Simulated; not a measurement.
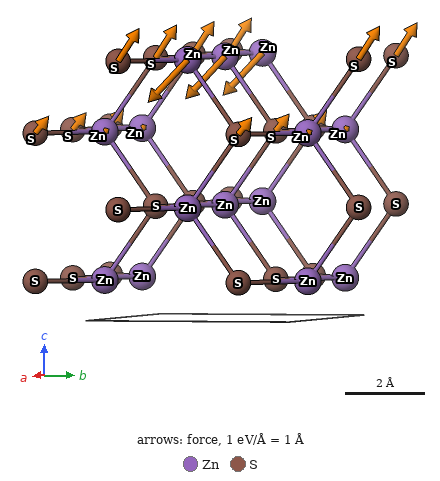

Starting geometry of a slab of composition ZnS (cut from the F-43m phase) with the computed forces as orange arrows. A ball-and-stick model of the cell of the calculation, outlined in the plane, without the vacuum (origin shifted), seen from a free direction.

Case: clean slab, lower planes held. The slab is the (1 1 0) face of ZnS. 8 atoms are held fixed.

All numbers below come from DFT PBE+D3(BJ), scalar-relativistic, plane waves, PAW. Settings: plane-wave cutoff 420 eV; k-point mesh 2 × 3 × 1; occupations gaussian; smearing width 0.05 eV; no spin polarisation; dipole correction; atoms relaxed in a fixed cell; force threshold 0.03 eV/Å; at most 70 steps.

Question: What follows when this structure is relaxed?

Answer: It isn't relaxed: the largest force vector, on Zn atoms, is 1.53 eV/Å. The final displacements follow the starting forces only in part (cosine between the two patterns 0.82). The largest moves, 0.53 Å, are those of Zn atoms. By element the largest moves are Zn 0.53 Å, S 0.19 Å. The cell stays as it was. Some distances before and after: S–Zn 2.328 → 2.259 Å, S–Zn 2.328 → 2.389 Å, S–Zn 2.328 → 2.345 Å, S–Zn 2.328 → 2.323 Å. Bond angles that change, for instance: Zn–S–Zn 109.5° → 92.8°, Zn–S–Zn 109.5° → 95.9°, S–Zn–S 109.5° → 121.6°. The energy falls by 0.877 eV per cell of the calculation in 4 geometry steps. Largest force component left free by the constraints: 1.1 eV/Å at the start, 0.014 eV/Å at the end.

Run time: a run of the PBE+D3(BJ) relaxation behind this (16 atoms in its input) took 52 s (wall time) on 4 threads of Arm Neoverse V1, with a peak memory of 1.5 GiB. Launch command: `dft run input.yaml --threads 4 --pin off --max-ram 10240MiB --backend cpu --events-out ev --progress --plain --runs-dir out`. The host was shared, so the time is rough. The program was a development build.
